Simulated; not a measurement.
A series of calculations on HCl

### Vibrations

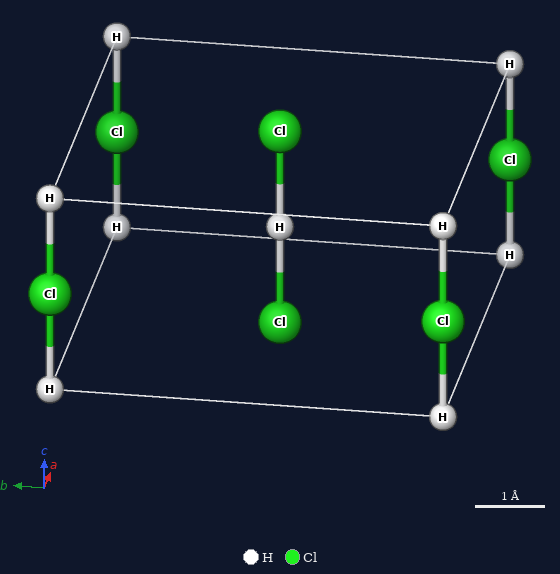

Normal modes of crystalline HCl, space group I4/mmm (No. 139), at the zone centre. A ball-and-stick model of the conventional cell (2 times the calculation's cell), seen from a free direction. Lengths and directions refer to the drawn axes.

Theory: DFT PBE, scalar-relativistic, plane waves, PAW. Settings: plane-wave cutoff 420 eV; k-point mesh 10 × 10 × 10; occupations fixed; no spin polarisation.

Frequencies are those without the non-analytic (LO–TO) term.

Question: Which optical modes does it have, at what frequencies, and is it stable there?

Answer: The calculation's cell holds 2 atoms, so there are 3 optical modes, in 2 levels. The optical modes span A₂u + E_u. Two levels are unstable (imaginary frequency).

```json
{"level": "1", "symmetry": "A₂u", "frequency (cm⁻¹)": "2087i", "activity": "infrared-active"}
{"level": "2", "symmetry": "E_u", "frequency (cm⁻¹)": "899i", "activity": "infrared-active"}
```

The displacement patterns (one member of each degenerate set):

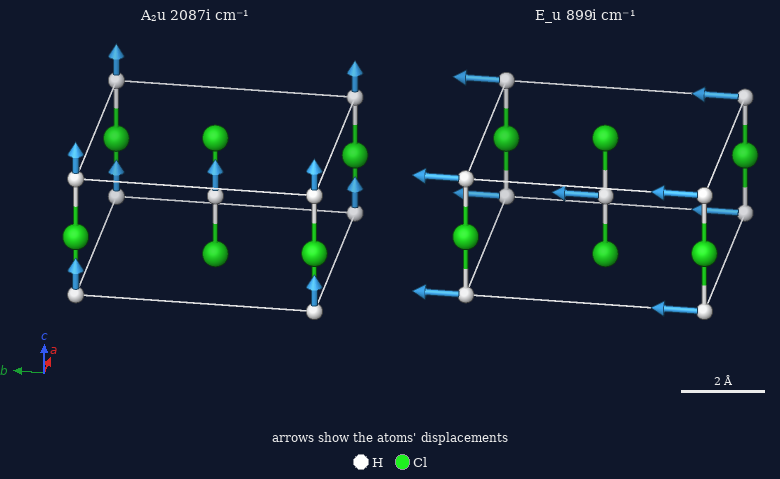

### Vibrations

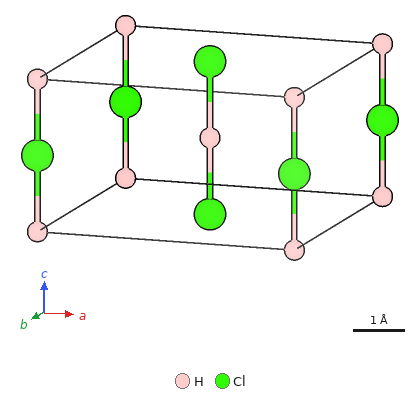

Normal modes of crystalline HCl, space group I4/mmm (No. 139), at the zone centre. The picture is a ball-and-stick view of the conventional cell (2 times the calculation's cell), seen from a free direction. Lengths and directions refer to the drawn axes.

Level of theory: DFT PBEsol, scalar-relativistic, plane waves, PAW. (plane-wave cutoff 420 eV; k-point mesh 10 × 10 × 10; occupations fixed; no spin polarisation)

Frequencies are those without the non-analytic (LO–TO) term.

### Give the spectrum at this point.

The calculation's cell holds 2 atoms, so there are 3 optical modes, in 2 levels. The optical modes span A₂u + E_u. Two levels are unstable (imaginary frequency).

```json
{"level": "1", "symmetry": "A₂u", "frequency (cm⁻¹)": "1930i", "activity": "infrared-active"}
{"level": "2", "symmetry": "E_u", "frequency (cm⁻¹)": "901i", "activity": "infrared-active"}
```

The modes drawn as arrows (one member of each degenerate set):

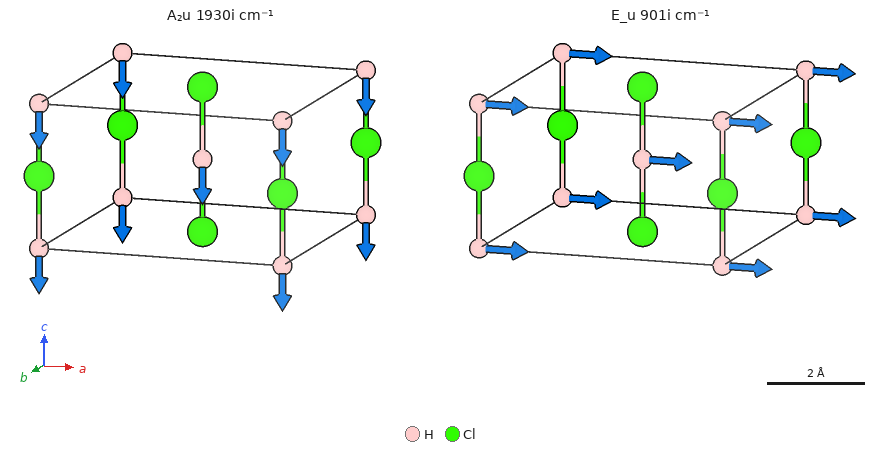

### Softest mode

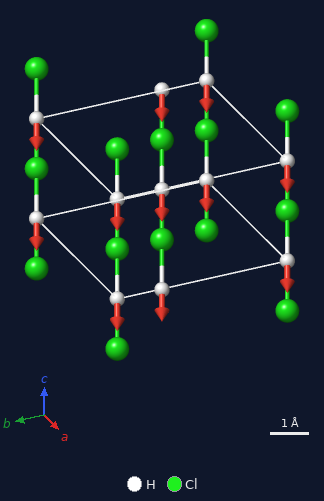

The lowest optical mode of solid HCl, space group I4/mmm (No. 139), at the zone centre. Displacements are drawn as red arrows; their common scale and sign are arbitrary. A ball-and-stick model of the conventional cell (2 times the calculation's cell), seen from a free direction. Lengths and directions refer to the drawn axes.

Level of theory: DFT r2SCAN, scalar-relativistic, plane waves, PAW. Set-up: plane-wave cutoff 500 eV; k-point mesh 10 × 10 × 10; occupations fixed; no spin polarisation.

Frequencies are those without the non-analytic (LO–TO) term.

### Is this crystal at a minimum with respect to the drawn distortion?

No. This is the A₂u mode at 2123i cm⁻¹, the lowest optical level, infrared-active by symmetry. The Cl atoms hardly move; the H sublattice moves as a whole against them, along c; of the bonds it mainly stretches Cl–H, some lengthening while others shorten; the kinetic energy is shared as H 97 %, Cl 3 %. The frequency is imaginary, so the structure is unstable against this distortion. Freezing in the drawn pattern lowers the space group from I4/mmm to I4mm (No. 107). Its infrared intensity is 870 (D/Å)²/amu. In all, 2 levels are unstable: A₂u 2123i cm⁻¹, E_u 912i cm⁻¹.

Wall time of the runs: PBE phonon run, 2.7 min; PBEsol phonon run, 3.6 min; r2SCAN phonon run, 7.5 min. They ran on one thread (processor not recorded). The times give a sense of scale, and aren't a controlled comparison. The program was a development build.
